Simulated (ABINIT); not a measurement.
**YbS: geometry relaxation (part 3 of 4)**

Continued. System: YbS (2 atoms in the cell). Method: Kohn-Sham DFT of a periodic cell, LDA, JTH PAW LDA v2.0, spin-polarised (ABINIT 10.8.3); cutoff 544.23 eV, 6×6×6 k-mesh, fermi-dirac of 0.05 eV, collinear spins. The structure derives from an entry of the Crystallography Open Database.

Geometry of the input (Å; fractional positions):
```
0.0000  2.8385  2.8385
2.8385  0.0000  2.8385
2.8385  2.8385  0.0000
Yb 0.5000  0.5000  0.5000
S  0.0000  0.0000  0.0000
```

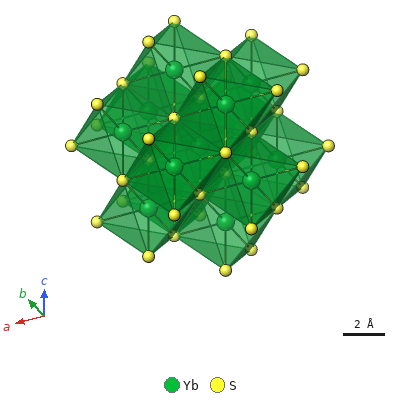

*The structure as given in the input (polyhedral view of the cell 4 times as large as that of the calculation, set on its symmetry axes, seen at an oblique angle; polyhedra are completed across the faces of the cell). An atom can appear more than once, as a periodic image.*

**Output, continued**
```
--- !ResultsGS
iteration_state: {dtset: 1, itime: 4, icycle: 1, }
comment   : Summary of ground state results
lattice_vectors:
- [  0.0000000,   5.1420158,   5.1420158, ]
- [  5.1420158,   0.0000000,   5.1420158, ]
- [  5.1420158,   5.1420158,   0.0000000, ]
lattice_lengths: [   7.27191,    7.27191,    7.27191, ]
lattice_angles: [ 60.000,  60.000,  60.000, ] # degrees, (23, 13, 12)
lattice_volume:   2.7191316E+02
convergence: {deltae: -9.663E-13, res2:  2.918E-11, residm:  1.402E-07, diffor: null, }
etotal    :  -2.58870118E+02
entropy   :   0.00000000E+00
fermie    :   2.13424337E-01
cartesian_stress_tensor: # hartree/bohr^3
- [  1.06146498E-05,   0.00000000E+00,   0.00000000E+00, ]
- [  0.00000000E+00,   1.06146498E-05,   0.00000000E+00, ]
- [  0.00000000E+00,   0.00000000E+00,   1.06146498E-05, ]
pressure_GPa:  -3.1229E-01
xred      :
- [  5.0000E-01,   5.0000E-01,   5.0000E-01, Yb]
- [  0.0000E+00,   0.0000E+00,   0.0000E+00,  S]
cartesian_forces: # hartree/bohr
- [ -0.00000000E+00,  -0.00000000E+00,  -0.00000000E+00, ]
- [ -0.00000000E+00,  -0.00000000E+00,  -0.00000000E+00, ]
force_length_stats: {min:   0.00000000E+00, max:   0.00000000E+00, mean:   0.00000000E+00, }
...

 Integrated electronic and magnetization densities in atomic spheres:
 ------------------------------------------------------------------------------------------------------------
 Radius=ratsph(iatom), smearing ratsm=  0.0000. Diff(up-dn)=approximate z local magnetic moment.
    Atom    Radius    up_density   dn_density  Total(up+dn)  Diff(up-dn)
    1 Yb   2.50225    10.970865    10.970865     21.941730    -0.000000
    2  S   1.90380     1.827356     1.827356      3.654712    -0.000000
 ------------------------------------------------------------------------------------------------------------
  Sum:                12.798221    12.798221     25.596443    -0.000000
 Total magnetization (from the atomic spheres):               -0.000000
 Total magnetization (exact up - dn):                         -0.000000

---OUTPUT-----------------------------------------------------------------------

 Cartesian coordinates (xcart) [bohr]
  5.14201584125522E+00  5.14201584125522E+00  5.14201584125522E+00
  0.00000000000000E+00  0.00000000000000E+00  0.00000000000000E+00
 Reduced coordinates (xred)
  5.00000000000000E-01  5.00000000000000E-01  5.00000000000000E-01
  0.00000000000000E+00  0.00000000000000E+00  0.00000000000000E+00
 Cartesian forces (fcart) [Ha/bohr]; max,rms= 0.00000E+00 0.00000E+00 (free atoms)
 -0.00000000000000E+00 -0.00000000000000E+00 -0.00000000000000E+00
 -0.00000000000000E+00 -0.00000000000000E+00 -0.00000000000000E+00
 Gradient of E wrt nuclear positions in reduced coordinates (gred)
  0.00000000000000E+00  0.00000000000000E+00  0.00000000000000E+00
  0.00000000000000E+00  0.00000000000000E+00  0.00000000000000E+00
 Scale of Primitive Cell (acell) [bohr]
  7.27190854064044E+00  7.27190854064044E+00  7.27190854064044E+00
 Real space primitive translations (rprimd) [bohr]
  0.00000000000000E+00  5.14201584125522E+00  5.14201584125522E+00
  5.14201584125522E+00  0.00000000000000E+00  5.14201584125522E+00
  5.14201584125522E+00  5.14201584125522E+00  0.00000000000000E+00
 Unitary Cell Volume (ucvol) [Bohr^3]=  2.71913159656059E+02
 Angles (23,13,12)= [degrees]
  6.00000000000000E+01  6.00000000000000E+01  6.00000000000000E+01
 Lengths [Bohr]
  7.27190854064044E+00  7.27190854064044E+00  7.27190854064044E+00
 Stress tensor in cartesian coordinates (strten) [Ha/bohr^3]
  1.06146497859116E-05  0.00000000000000E+00  0.00000000000000E+00
  0.00000000000000E+00  1.06146497859255E-05  0.00000000000000E+00
  0.00000000000000E+00  0.00000000000000E+00  1.06146497859186E-05
 Total energy (etotal) [Ha]= -2.58870117904947E+02

 Difference of energy with previous step (new-old):
           Absolute (Ha)=-2.03191E-04
           Relative     =-7.84915E-07

--- Iteration: ( 5/50) Internal Cycle: (1/1)
--------------------------------------------------------------------------------

---SELF-CONSISTENT-FIELD CONVERGENCE--------------------------------------------

--- !BeginCycle
iteration_state: {dtset: 1, itime: 5, icycle: 1, }
solver: {iscf: 17, nstep: 80, nline: 4, wfoptalg: 10, }
tolerances: {tolvrs: 1.00E-10, }
...

     iter   Etot(hartree)      deltaE(h)  residm     nres2   difmagsph maxmagsph
 ETOT  1  -258.87146639594    -2.589E+02 6.169E-01 8.239E-01 5.879E-07 5.879E-07
 ETOT  2  -258.89708053995    -2.561E-02 4.645E-01 2.336E+01 3.790E-06 4.378E-06
 ETOT  3  -258.87093155666     2.615E-02 1.378E-01 5.970E-01 4.918E-06 3.396E-06
 ETOT  4  -258.87008087302     8.507E-04 2.709E-02 4.182E-02 4.790E-06 1.394E-06
 ETOT  5  -258.87021959241    -1.387E-04 4.595E-02 6.233E-02 1.638E-06 1.327E-06
 ETOT  6  -258.87012839957     9.119E-05 1.602E-03 9.391E-03 2.239E-06 9.111E-07
 ETOT  7  -258.87013989244    -1.149E-05 2.318E-05 1.586E-02 1.327E-06 4.163E-07
 ETOT  8  -258.87014189507    -2.003E-06 3.310E-05 1.509E-02 2.825E-07 5.069E-07
 ETOT  9  -258.87013801178     3.883E-06 1.572E-06 1.181E-02 3.427E-08 4.727E-07
 ETOT 10  -258.87012349448     1.452E-05 3.582E-05 4.221E-04 2.011E-07 2.716E-07
 ETOT 11  -258.87012305713     4.373E-07 4.924E-06 9.833E-05 2.027E-07 1.967E-07
 ETOT 12  -258.87012325086    -1.937E-07 1.175E-05 2.822E-05 2.817E-07 2.129E-07
 ETOT 13  -258.87012326962    -1.876E-08 6.633E-07 7.269E-06 8.695E-08 1.335E-07
 ETOT 14  -258.87012327386    -4.248E-09 7.447E-08 1.029E-06 4.384E-08 8.969E-08
 ETOT 15  -258.87012327602    -2.160E-09 1.950E-07 9.001E-07 3.641E-08 5.328E-08
 ETOT 16  -258.87012327443     1.592E-09 4.230E-08 1.154E-07 6.882E-08 7.811E-08
 ETOT 17  -258.87012327426     1.729E-10 1.012E-07 2.834E-08 3.279E-08 4.532E-08
 ETOT 18  -258.87012327423     2.848E-11 2.216E-08 1.221E-08 1.721E-08 3.508E-08
 ETOT 19  -258.87012327420     2.740E-11 5.233E-08 2.280E-09 2.609E-08 1.888E-08
 ETOT 20  -258.87012327420     9.095E-13 1.177E-08 2.853E-11 2.107E-08 1.171E-08

 At SCF step   20       nres2   =  2.85E-11 < tolvrs=  1.00E-10 =>converged.

 Cartesian components of stress tensor (hartree/bohr^3)
  sigma(1 1)=  2.56635619E-07  sigma(3 2)=  0.00000000E+00
  sigma(2 2)=  2.56635619E-07  sigma(3 1)=  0.00000000E+00
  sigma(3 3)=  2.56635619E-07  sigma(2 1)=  0.00000000E+00

--- !ResultsGS
iteration_state: {dtset: 1, itime: 5, icycle: 1, }
comment   : Summary of ground state results
lattice_vectors:
- [  0.0000000,   5.1357842,   5.1357842, ]
- [  5.1357842,   0.0000000,   5.1357842, ]
- [  5.1357842,   5.1357842,   0.0000000, ]
lattice_lengths: [   7.26310,    7.26310,    7.26310, ]
lattice_angles: [ 60.000,  60.000,  60.000, ] # degrees, (23, 13, 12)
lattice_volume:   2.7092576E+02
convergence: {deltae:  9.095E-13, res2:  2.853E-11, residm:  1.177E-08, diffor: null, }
etotal    :  -2.58870123E+02
entropy   :   0.00000000E+00
fermie    :   2.14369467E-01
cartesian_stress_tensor: # hartree/bohr^3
- [  2.56635619E-07,   0.00000000E+00,   0.00000000E+00, ]
- [  0.00000000E+00,   2.56635619E-07,   0.00000000E+00, ]
- [  0.00000000E+00,   0.00000000E+00,   2.56635619E-07, ]
pressure_GPa:  -7.5505E-03
xred      :
- [  5.0000E-01,   5.0000E-01,   5.0000E-01, Yb]
- [  0.0000E+00,   0.0000E+00,   0.0000E+00,  S]
cartesian_forces: # hartree/bohr
- [  1.53600866E-31,  -5.12002886E-32,  -5.12002886E-32, ]
- [ -1.53600866E-31,   5.12002886E-32,   5.12002886E-32, ]
force_length_stats: {min:   1.69812146E-31, max:   1.69812146E-31, mean:   1.69812146E-31, }
...

 Integrated electronic and magnetization densities in atomic spheres:
 ------------------------------------------------------------------------------------------------------------
 Radius=ratsph(iatom), smearing ratsm=  0.0000. Diff(up-dn)=approximate z local magnetic moment.
    Atom    Radius    up_density   dn_density  Total(up+dn)  Diff(up-dn)
    1 Yb   2.50225    10.978419    10.978419     21.956838    -0.000000
    2  S   1.90380     1.824039     1.824039      3.648078     0.000000
 ------------------------------------------------------------------------------------------------------------
  Sum:                12.802458    12.802458     25.604917    -0.000000
 Total magnetization (from the atomic spheres):               -0.000000
 Total magnetization (exact up - dn):                         -0.000000

---OUTPUT-----------------------------------------------------------------------

 Cartesian coordinates (xcart) [bohr]
  5.13578424009728E+00  5.13578424009728E+00  5.13578424009728E+00
  0.00000000000000E+00  0.00000000000000E+00  0.00000000000000E+00
 Reduced coordinates (xred)
  5.00000000000000E-01  5.00000000000000E-01  5.00000000000000E-01
  0.00000000000000E+00  0.00000000000000E+00  0.00000000000000E+00
 Cartesian forces (fcart) [Ha/bohr]; max,rms= 1.53601E-31 9.80411E-32 (free atoms)
  1.53600865679293E-31 -5.12002885597643E-32 -5.12002885597643E-32
 -1.53600865679293E-31  5.12002885597643E-32  5.12002885597643E-32
 Gradient of E wrt nuclear positions in reduced coordinates (gred)
  5.25907270147341E-31 -5.25907270147341E-31 -5.25907270147341E-31
 -5.25907270147341E-31  5.25907270147341E-31  5.25907270147341E-31
 Scale of Primitive Cell (acell) [bohr]
  7.26309572576758E+00  7.26309572576758E+00  7.26309572576758E+00
 Real space primitive translations (rprimd) [bohr]
  0.00000000000000E+00  5.13578424009728E+00  5.13578424009728E+00
  5.13578424009728E+00  0.00000000000000E+00  5.13578424009728E+00
  5.13578424009728E+00  5.13578424009728E+00  0.00000000000000E+00
 Unitary Cell Volume (ucvol) [Bohr^3]=  2.70925763816152E+02
 Angles (23,13,12)= [degrees]
  6.00000000000000E+01  6.00000000000000E+01  6.00000000000000E+01
 Lengths [Bohr]
  7.26309572576758E+00  7.26309572576758E+00  7.26309572576758E+00
 Stress tensor in cartesian coordinates (strten) [Ha/bohr^3]
  2.56635619221013E-07  0.00000000000000E+00  0.00000000000000E+00
  0.00000000000000E+00  2.56635619200196E-07  0.00000000000000E+00
  0.00000000000000E+00  0.00000000000000E+00  2.56635619186318E-07
 Total energy (etotal) [Ha]= -2.58870123274201E+02

 Difference of energy with previous step (new-old):
           Absolute (Ha)=-5.36925E-06
           Relative     =-2.07411E-08

--- Iteration: ( 6/50) Internal Cycle: (1/1)
--------------------------------------------------------------------------------

---SELF-CONSISTENT-FIELD CONVERGENCE--------------------------------------------

--- !BeginCycle
iteration_state: {dtset: 1, itime: 6, icycle: 1, }
solver: {iscf: 17, nstep: 80, nline: 4, wfoptalg: 10, }
tolerances: {tolvrs: 1.00E-10, }
...

     iter   Etot(hartree)      deltaE(h)  residm     nres2   difmagsph maxmagsph
 ETOT  1  -258.87012414087    -2.589E+02 3.897E-04 5.783E-04 3.148E-08 3.148E-08
 ETOT  2  -258.87013917719    -1.504E-05 2.659E-04 8.832E-03 1.918E-08 2.613E-08
 ETOT  3  -258.87012332742     1.585E-05 1.616E-04 1.705E-04 1.191E-07 1.068E-07
 ETOT  4  -258.87012322525     1.022E-07 6.005E-05 7.058E-06 1.049E-07 2.187E-08
 ETOT  5  -258.87012327365    -4.840E-08 5.488E-05 1.407E-05 3.582E-08 3.389E-08
 ETOT  6  -258.87012328076    -7.111E-09 1.048E-05 8.577E-06 4.077E-08 1.148E-08
 ETOT  7  -258.87012328097    -2.072E-10 5.802E-06 4.355E-06 1.372E-08 0.000E+00
 ETOT  8  -258.87012328014     8.289E-10 3.500E-07 2.600E-06 0.000E+00 0.000E+00
 ETOT  9  -258.87012327723     2.907E-09 3.095E-07 1.841E-07 0.000E+00 0.000E+00
 ETOT 10  -258.87012327703     2.013E-10 3.975E-08 1.062E-08 0.000E+00 0.000E+00
 ETOT 11  -258.87012327708    -4.775E-11 6.644E-09 1.955E-08 0.000E+00 0.000E+00
 ETOT 12  -258.87012327708     5.684E-14 7.520E-10 1.953E-09 0.000E+00 0.000E+00
 ETOT 13  -258.87012327709    -1.467E-11 1.614E-09 1.103E-09 0.000E+00 0.000E+00
 ETOT 14  -258.87012327709    -2.842E-13 1.746E-10 7.341E-10 0.000E+00 0.000E+00
 ETOT 15  -258.87012327709     7.958E-13 6.320E-10 4.689E-11 0.000E+00 0.000E+00

 At SCF step   15       nres2   =  4.69E-11 < tolvrs=  1.00E-10 =>converged.

 Cartesian components of stress tensor (hartree/bohr^3)
  sigma(1 1)=  8.78856864E-09  sigma(3 2)=  0.00000000E+00
  sigma(2 2)=  8.78856863E-09  sigma(3 1)=  0.00000000E+00
  sigma(3 3)=  8.78856862E-09  sigma(2 1)=  0.00000000E+00

--- !ResultsGS
iteration_state: {dtset: 1, itime: 6, icycle: 1, }
comment   : Summary of ground state results
lattice_vectors:
- [  0.0000000,   5.1356304,   5.1356304, ]
- [  5.1356304,   0.0000000,   5.1356304, ]
- [  5.1356304,   5.1356304,   0.0000000, ]
lattice_lengths: [   7.26288,    7.26288,    7.26288, ]
lattice_angles: [ 60.000,  60.000,  60.000, ] # degrees, (23, 13, 12)
lattice_volume:   2.7090142E+02
convergence: {deltae:  7.958E-13, res2:  4.689E-11, residm:  6.320E-10, diffor: null, }
etotal    :  -2.58870123E+02
entropy   :   0.00000000E+00
fermie    :   2.14392789E-01
cartesian_stress_tensor: # hartree/bohr^3
- [  8.78856864E-09,   0.00000000E+00,   0.00000000E+00, ]
- [  0.00000000E+00,   8.78856863E-09,   0.00000000E+00, ]
- [  0.00000000E+00,   0.00000000E+00,   8.78856862E-09, ]
pressure_GPa:  -2.5857E-04
xred      :
- [  5.0000E-01,   5.0000E-01,   5.0000E-01, Yb]
- [  2.3412E-32,  -1.4047E-32,  -1.4047E-32,  S]
cartesian_forces: # hartree/bohr
- [ -0.00000000E+00,  -0.00000000E+00,  -0.00000000E+00, ]
- [ -0.00000000E+00,  -0.00000000E+00,  -0.00000000E+00, ]
force_length_stats: {min:   0.00000000E+00, max:   0.00000000E+00, mean:   0.00000000E+00, }
...

 Integrated electronic and magnetization densities in atomic spheres:
 ------------------------------------------------------------------------------------------------------------
 Radius=ratsph(iatom), smearing ratsm=  0.0000. Diff(up-dn)=approximate z local magnetic moment.
    Atom    Radius    up_density   dn_density  Total(up+dn)  Diff(up-dn)
    1 Yb   2.50225    10.978385    10.978385     21.956770    -0.000000
    2  S   1.90380     1.823957     1.823957      3.647915    -0.000000
 ------------------------------------------------------------------------------------------------------------
  Sum:                12.802343    12.802343     25.604685    -0.000000
 Total magnetization (from the atomic spheres):               -0.000000
 Total magnetization (exact up - dn):                         -0.000000

---OUTPUT-----------------------------------------------------------------------

 Cartesian coordinates (xcart) [bohr]
  5.13563041716362E+00  5.13563041716362E+00  5.13563041716362E+00
 -1.44280873167760E-31  4.80936243892534E-32  4.80936243892533E-32
 Reduced coordinates (xred)
  5.00000000000000E-01  5.00000000000000E-01  5.00000000000000E-01
  2.34117432927617E-32 -1.40470459756570E-32 -1.40470459756570E-32
 Cartesian forces (fcart) [Ha/bohr]; max,rms= 0.00000E+00 0.00000E+00 (free atoms)
 -0.00000000000000E+00 -0.00000000000000E+00 -0.00000000000000E+00
 -0.00000000000000E+00 -0.00000000000000E+00 -0.00000000000000E+00
 Gradient of E wrt nuclear positions in reduced coordinates (gred)
  0.00000000000000E+00  0.00000000000000E+00  0.00000000000000E+00
  0.00000000000000E+00  0.00000000000000E+00  0.00000000000000E+00
 Scale of Primitive Cell (acell) [bohr]
  7.26287818728859E+00  7.26287818728859E+00  7.26287818728859E+00
 Real space primitive translations (rprimd) [bohr]
  0.00000000000000E+00  5.13563041716362E+00  5.13563041716362E+00
  5.13563041716362E+00  0.00000000000000E+00  5.13563041716362E+00
  5.13563041716362E+00  5.13563041716362E+00  0.00000000000000E+00
 Unitary Cell Volume (ucvol) [Bohr^3]=  2.70901420884875E+02
 Angles (23,13,12)= [degrees]
  6.00000000000000E+01  6.00000000000000E+01  6.00000000000000E+01
 Lengths [Bohr]
  7.26287818728859E+00  7.26287818728859E+00  7.26287818728859E+00
 Stress tensor in cartesian coordinates (strten) [Ha/bohr^3]
  8.78856863673061E-09  0.00000000000000E+00  0.00000000000000E+00
  0.00000000000000E+00  8.78856862979172E-09  0.00000000000000E+00
  0.00000000000000E+00  0.00000000000000E+00  8.78856862285282E-09
 Total energy (etotal) [Ha]= -2.58870123277094E+02

 Difference of energy with previous step (new-old):
           Absolute (Ha)=-2.89310E-09
           Relative     =-1.11759E-11

 At Broyd/MD step   6, gradients are converged :
  max grad (force/stress) = 8.7886E-07 < tolmxf= 2.0000E-05 ha/bohr (free atoms)

================================================================================

 ----iterations are completed or convergence reached----

 Mean square residual over all n,k,spin=   18.415E-13; max=  63.199E-11
 reduced coordinates (array xred) for    2 atoms
       0.500000000000      0.500000000000      0.500000000000
       0.000000000000     -0.000000000000     -0.000000000000
 rms dE/dt=  0.0000E+00; max dE/dt=  0.0000E+00; dE/dt below (all hartree)
    1       0.000000000000      0.000000000000      0.000000000000
    2       0.000000000000      0.000000000000      0.000000000000

 cartesian coordinates (angstrom) at end:
    1      2.71765857853956     2.71765857853956     2.71765857853956
    2     -0.00000000000000     0.00000000000000     0.00000000000000

 cartesian forces (hartree/bohr) at end:
    1     -0.00000000000000    -0.00000000000000    -0.00000000000000
    2     -0.00000000000000    -0.00000000000000    -0.00000000000000
 frms,max,avg= 0.0000000E+00 0.0000000E+00   0.000E+00  0.000E+00  0.000E+00 h/b
```

Run time: the LDA cell relaxation behind this (2 atoms in its input) took 14 min on one thread of Intel Xeon Platinum 8259CL (Skylake/Cascade Lake). The command was `abinit run.abi > log 2>&1`. The host was shared, so the time is rough.
